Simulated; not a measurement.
# Band-structure calculation, with input and output: SiO$_{2}$ (part 2 of 2)

SiO$_{2}$ (24 atoms in the cell); DFT r2SCAN, scalar-relativistic, plane waves, PAW, no spin polarisation; cutoff 500 eV, 4×4×4 k-mesh, Gaussian smearing of 0.02 eV. The structure derives from a Materials Project entry.

Geometry of the input (Å; fractional positions):
```
4.5334  -5.0782  0.0000
4.5334  5.0782  0.0000
0.0000  0.0000  8.9570
Si 0.3053  0.0349  0.9080
Si 0.4651  0.1947  0.5920
Si 0.0349  0.3053  0.0920
Si 0.1947  0.4651  0.4080
Si 0.9651  0.6947  0.9080
Si 0.6947  0.9651  0.0920
Si 0.8053  0.5349  0.5920
Si 0.5349  0.8053  0.4080
O  0.8207  0.8207  0.0000
O  0.6350  0.8650  0.2500
O  0.6793  0.6793  0.5000
O  0.3249  0.6751  0.3806
O  0.1350  0.3650  0.2500
O  0.8650  0.6350  0.7500
O  0.1793  0.1793  0.0000
O  0.3650  0.1350  0.7500
O  -0.0000  0.5000  0.0000
O  0.1751  0.8249  0.8806
O  0.6751  0.3249  0.6194
O  0.8249  0.1751  0.1194
O  0.3207  0.3207  0.5000
O  0.5000  -0.0000  0.0000
O  -0.0000  0.5000  0.5000
O  0.5000  -0.0000  0.5000
```

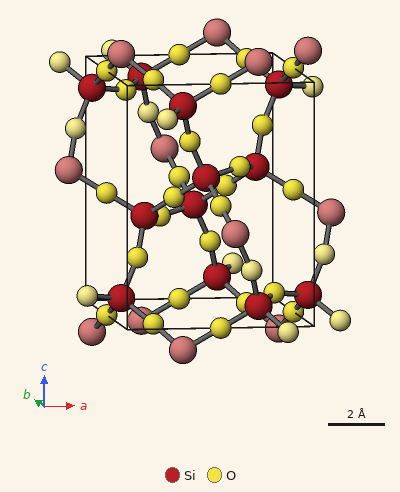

*The structure (ball-and-stick view of the cell of the calculation, seen slightly off an axis; neighbours outside the cell are drawn fainter). An atom can appear more than once, as a periodic image.*

## Output, continued
```
--- Per-component energies (eV) ---
  E_band       = -984.828570
  E_kinetic    = 3244.149814
  E_local      = -10912.033327  (includes V_loc(G=0)·N_el)
  E_nonlocal   = 943.996694
  E_hartree    = 4180.749645
  E_xc         = -1598.931907
  E_vxc        = -2117.295484  (∫ρ·V_xc dr)
  E_paw        = -6737.359577  (= ΣΔE_a)
  E_vpaw       = -639.179179  (= ΣTr[D̂ρ^β])
  E_aug_tail   = 0.017026  (compensation charges beyond the density's cutoff)
  E_vtau       = 134.034986  (kinetic-family band-sum trace: ∫τ·v_τ [+ j·A + Jᵃ·Aᵃ] dr)
  E_ewald      = -3359.754824
  E_core_change = -1.122519  (= ΣΔE_core)
  E_smearing   = -0.000000  (= −TS)
  E_closure    = -0.000000  (closes the sum)
  Σ components = -14240.288975   (vs F -14240.288975, Δ=0.00e0)
--- Forces (eV/Å), atoms counted from 1 ---
  atom   1  Si    -0.00295062     0.00125461     0.00055219
  atom   2  Si     0.00295062     0.00125461    -0.00055219
  atom   3  Si    -0.00295062    -0.00125461    -0.00055219
  atom   4  Si     0.00295062    -0.00125461     0.00055219
  atom   5  Si     0.00295062     0.00125461     0.00055219
  atom   6  Si     0.00295062    -0.00125461    -0.00055219
  atom   7  Si    -0.00295062     0.00125461    -0.00055219
  atom   8  Si    -0.00295062    -0.00125461     0.00055219
  atom   9  O      0.00038756    -0.00000000     0.00000000
  atom  10  O      0.00000000    -0.00026955     0.00000000
  atom  11  O     -0.00038756     0.00000000     0.00000000
  atom  12  O      0.00000000    -0.00058045     0.00043782
  atom  13  O     -0.00000000    -0.00026955    -0.00000000
  atom  14  O      0.00000000     0.00026955     0.00000000
  atom  15  O     -0.00038756     0.00000000    -0.00000000
  atom  16  O     -0.00000000     0.00026955    -0.00000000
  atom  17  O     -0.00000000     0.00000000     0.00000000
  atom  18  O     -0.00000000     0.00058045     0.00043782
  atom  19  O     -0.00000000     0.00058045    -0.00043782
  atom  20  O      0.00000000    -0.00058045    -0.00043782
  atom  21  O      0.00038756    -0.00000000    -0.00000000
  atom  22  O      0.00000000     0.00000000     0.00000000
  atom  23  O      0.00000000     0.00000000     0.00000000
  atom  24  O      0.00000000     0.00000000     0.00000000
  max |Σ_I F_I| component: 6.51e-19 eV/Å
--- Stress (GPa, compression-positive) ---
       -0.019372       0.000000       0.000000
        0.000000       0.002954       0.000000
        0.000000       0.000000       0.002188
  P = ⅓ Tr σ = -0.0047 GPa (-0.047 kbar)
--- Band table (eV; the first three rows and the last of 21) ---
  k-point 0: bands = ["-20.8348", "-20.4334", "-19.9630", "-19.9457", "-19.9422", "-19.4452", "-19.4201", "-19.4171", "-18.8739", "-18.8608", "-18.8271", "-18.8228", "-18.8180", "-18.8154", "-18.8057", "-18.7966", "-9.4521", "-9.2674", "-9.2053", "-8.3961", "-8.2173", "-7.8209", "-7.0731", "-6.4343", "-6.3851", "-6.0654", "-6.0561", "-5.9489", "-5.9182", "-5.8994", "-5.7390", "-5.5625", "-3.8271", "-3.7505", "-3.4891", "-3.2530", "-3.1431", "-3.1018", "-3.0719", "-3.0469", "-2.8814", "-2.6099", "-2.4928", "-2.4845", "-2.4652", "-2.4031", "-2.3924", "-2.2941", "-2.1432", "-2.1141", "-2.0325", "-2.0314", "-1.6170", "-1.5747", "-1.5700", "-1.4030", "-1.3275", "-1.2697", "-1.2478", "-1.1925", "-1.0482", "-0.8656", "-0.4339", "-0.3677", "5.7488", "8.0746", "8.1007", "8.6458", "8.9586", "9.1730", "9.3761", "9.6575", "9.7418", "9.9007", "10.1552", "10.2057", "10.2674", "10.3487", "10.3845", "10.6245", "10.6884", "11.0538", "11.2829", "11.3969", "11.5037", "11.5232", "11.9741", "12.0331", "12.0510", "12.0990", "12.1083", "12.3376", "12.4608", "12.6314", "12.8342", "12.9209", "12.9747", "13.0211", "13.1539", "13.1733", "13.2539", "13.3943", "13.7171", "14.0184", "14.0531", "14.1776", "14.4570", "14.5693", "14.8630", "15.2300", "15.2742", "15.6025", "15.6215", "15.7039", "15.7631", "16.1564", "16.3341", "16.3616", "16.4476", "16.5806", "16.8711", "17.0461", "17.0769", "17.1376"]
  k-point 1: bands = ["-20.7957", "-20.5306", "-19.9592", "-19.9444", "-19.8306", "-19.4778", "-19.4432", "-19.4233", "-18.8708", "-18.8616", "-18.8239", "-18.8238", "-18.8208", "-18.8157", "-18.8035", "-18.7977", "-9.3354", "-9.2687", "-9.2271", "-8.6180", "-8.1458", "-7.8666", "-6.9040", "-6.4835", "-6.3462", "-6.1125", "-6.0529", "-5.9824", "-5.9411", "-5.7984", "-5.7575", "-5.6037", "-3.8189", "-3.7634", "-3.4259", "-3.2103", "-3.1673", "-3.0762", "-3.0603", "-3.0457", "-2.9250", "-2.6022", "-2.5623", "-2.5000", "-2.4746", "-2.4265", "-2.3903", "-2.2246", "-2.2093", "-2.0711", "-2.0492", "-1.9796", "-1.6658", "-1.6552", "-1.5816", "-1.5107", "-1.3036", "-1.2659", "-1.2134", "-1.1905", "-0.9130", "-0.7444", "-0.5071", "-0.4160", "5.9384", "7.2184", "8.6752", "8.9329", "8.9449", "9.2573", "9.4073", "9.6419", "9.8444", "9.8467", "10.0103", "10.0190", "10.0762", "10.3120", "10.3755", "10.8552", "10.9677", "11.0386", "11.3573", "11.3660", "11.4515", "11.4759", "11.6810", "11.7414", "11.9692", "12.1440", "12.2573", "12.3900", "12.5122", "12.5521", "12.7494", "12.9573", "13.0438", "13.0473", "13.1895", "13.2295", "13.4286", "13.7599", "13.7757", "13.9242", "13.9586", "14.0333", "14.4561", "14.4891", "15.0453", "15.1956", "15.2149", "15.2453", "15.4901", "15.7950", "15.8567", "16.1312", "16.3689", "16.4337", "16.4737", "16.5659", "16.7050", "17.2099", "17.2103", "17.2219"]
  k-point 2: bands = ["-20.6850", "-20.6850", "-19.9510", "-19.9510", "-19.6327", "-19.6327", "-19.4354", "-19.4354", "-18.8650", "-18.8650", "-18.8241", "-18.8241", "-18.8184", "-18.8184", "-18.8002", "-18.8002", "-9.2589", "-9.2589", "-9.0194", "-9.0194", "-7.9940", "-7.9940", "-6.6427", "-6.6427", "-6.2389", "-6.2389", "-6.0343", "-6.0343", "-5.8443", "-5.8443", "-5.6907", "-5.6907", "-3.7930", "-3.7930", "-3.2966", "-3.2966", "-3.1202", "-3.1202", "-2.9984", "-2.9984", "-2.8537", "-2.8537", "-2.5053", "-2.5053", "-2.4850", "-2.4850", "-2.3359", "-2.3359", "-2.1030", "-2.1030", "-1.8909", "-1.8909", "-1.8397", "-1.8397", "-1.5441", "-1.5441", "-1.3188", "-1.3188", "-1.1426", "-1.1426", "-0.7017", "-0.7017", "-0.5479", "-0.5479", "6.4618", "6.4618", "8.8213", "8.8213", "9.4317", "9.4317", "9.4834", "9.4834", "9.7764", "9.7764", "9.8436", "9.8436", "10.2650", "10.2650", "10.5483", "10.5483", "11.1057", "11.1057", "11.3796", "11.3796", "11.4859", "11.4859", "11.6987", "11.6987", "11.9453", "11.9453", "12.0533", "12.0533", "12.6571", "12.6571", "12.9542", "12.9542", "13.0582", "13.0582", "13.4257", "13.4257", "13.5002", "13.5002", "13.9654", "13.9654", "13.9958", "13.9958", "14.3910", "14.3910", "14.9582", "14.9582", "15.0758", "15.0758", "15.8996", "15.8996", "16.0644", "16.0644", "16.3058", "16.3058", "16.4307", "16.4307", "17.1727", "17.1727", "17.3191", "17.3191"]
  k-point 20: bands = ["-20.4196", "-20.4196", "-20.2346", "-20.2346", "-19.9762", "-19.9762", "-19.0643", "-19.0643", "-18.8455", "-18.8455", "-18.8250", "-18.8250", "-18.8171", "-18.8171", "-18.8051", "-18.8051", "-9.9445", "-9.9445", "-8.3513", "-8.3513", "-7.3339", "-7.3339", "-7.1907", "-7.1907", "-6.2372", "-6.2372", "-6.0937", "-6.0937", "-5.8618", "-5.8618", "-5.6965", "-5.6965", "-3.8104", "-3.8104", "-3.4153", "-3.4153", "-3.1390", "-3.1390", "-2.8994", "-2.8994", "-2.8756", "-2.8756", "-2.6427", "-2.6427", "-2.6188", "-2.6188", "-2.2201", "-2.2201", "-2.1696", "-2.1696", "-1.9593", "-1.9593", "-1.8210", "-1.8210", "-1.5007", "-1.5007", "-1.2920", "-1.2920", "-0.7710", "-0.7710", "-0.7590", "-0.7590", "-0.6015", "-0.6015", "8.0763", "8.0763", "8.1715", "8.1715", "8.3840", "8.3840", "8.6824", "8.6824", "9.6099", "9.6099", "9.7672", "9.7672", "10.2764", "10.2764", "10.4548", "10.4548", "10.9540", "10.9540", "11.0401", "11.0401", "11.3143", "11.3143", "11.5015", "11.5015", "11.8248", "11.8248", "12.6351", "12.6351", "12.7373", "12.7373", "13.2364", "13.2364", "13.4146", "13.4146", "14.1017", "14.1017", "14.1543", "14.1543", "14.3280", "14.3280", "14.5919", "14.5919", "14.7260", "14.7260", "15.1936", "15.1936", "15.5965", "15.5965", "15.6644", "15.6644", "16.0552", "16.0552", "16.2165", "16.2165", "16.3587", "16.3587", "16.7531", "16.7531", "16.7744", "16.7744"]
--- Löwdin populations: 24 sites ---
  site symbol       q [e]
     0     Si      2.1066
     1     Si      2.1066
     2     Si      2.1066
     3     Si      2.1066
     4     Si      2.1066
     5     Si      2.1066
     6     Si      2.1066
     7     Si      2.1066
     8      O      6.8419
     9      O      6.8380
    10      O      6.8419
    11      O      6.8359
    12      O      6.8380
    13      O      6.8380
    14      O      6.8419
    15      O      6.8380
    16      O      6.8395
    17      O      6.8359
    18      O      6.8359
    19      O      6.8359
    20      O      6.8419
    21      O      6.8395
    22      O      6.8395
    23      O      6.8395
  spilling = 0.013481 (of n_electrons = 128.000000)
```

## File populations.tsv
```
# site	symbol	l	j	q
# orbitals = lowdin
# n_electrons = 128.000000
# spilling = 0.013481
0	Si	0_3S	-	0.648660
0	Si	1_3P	-	1.457962
1	Si	0_3S	-	0.648660
1	Si	1_3P	-	1.457962
2	Si	0_3S	-	0.648660
2	Si	1_3P	-	1.457962
3	Si	0_3S	-	0.648660
3	Si	1_3P	-	1.457962
4	Si	0_3S	-	0.648660
4	Si	1_3P	-	1.457962
5	Si	0_3S	-	0.648660
5	Si	1_3P	-	1.457962
6	Si	0_3S	-	0.648660
6	Si	1_3P	-	1.457962
7	Si	0_3S	-	0.648660
7	Si	1_3P	-	1.457962
8	O	0_2S	-	1.588104
8	O	1_2P	-	5.253837
9	O	0_2S	-	1.589460
9	O	1_2P	-	5.248500
10	O	0_2S	-	1.588104
10	O	1_2P	-	5.253837
11	O	0_2S	-	1.606852
11	O	1_2P	-	5.229075
12	O	0_2S	-	1.589460
12	O	1_2P	-	5.248500
13	O	0_2S	-	1.589460
13	O	1_2P	-	5.248500
14	O	0_2S	-	1.588104
14	O	1_2P	-	5.253837
15	O	0_2S	-	1.589460
15	O	1_2P	-	5.248500
16	O	0_2S	-	1.586190
16	O	1_2P	-	5.253334
17	O	0_2S	-	1.606852
17	O	1_2P	-	5.229075
18	O	0_2S	-	1.606852
18	O	1_2P	-	5.229075
19	O	0_2S	-	1.606852
19	O	1_2P	-	5.229075
20	O	0_2S	-	1.588104
20	O	1_2P	-	5.253837
21	O	0_2S	-	1.586190
21	O	1_2P	-	5.253334
22	O	0_2S	-	1.586190
22	O	1_2P	-	5.253334
23	O	0_2S	-	1.586190
23	O	1_2P	-	5.253334
```

## Key numbers

```csv
quantity,value
outcome,converged
space group (tolerance 0.01 Å),Cmce (64)
electrons treated,128
free energy,−14240.2890 eV
Fermi energy,2.691 eV
gap on the k-point mesh,6.12 eV
gap on the band path,6.12 eV
pressure,0.00 GPa
largest force (length of the vector),0.003 eV/Å
hardware,"4 threads of Oxide Virtual Turin-like (Zen 5), 32 GiB of memory available, shared host"
wall time,1.9 min (CPU time 7.3 min)
peak memory,4.7 GiB
```

## Remarks

Warnings of the run: the exchange-correlation potential is rough where the density is thin.
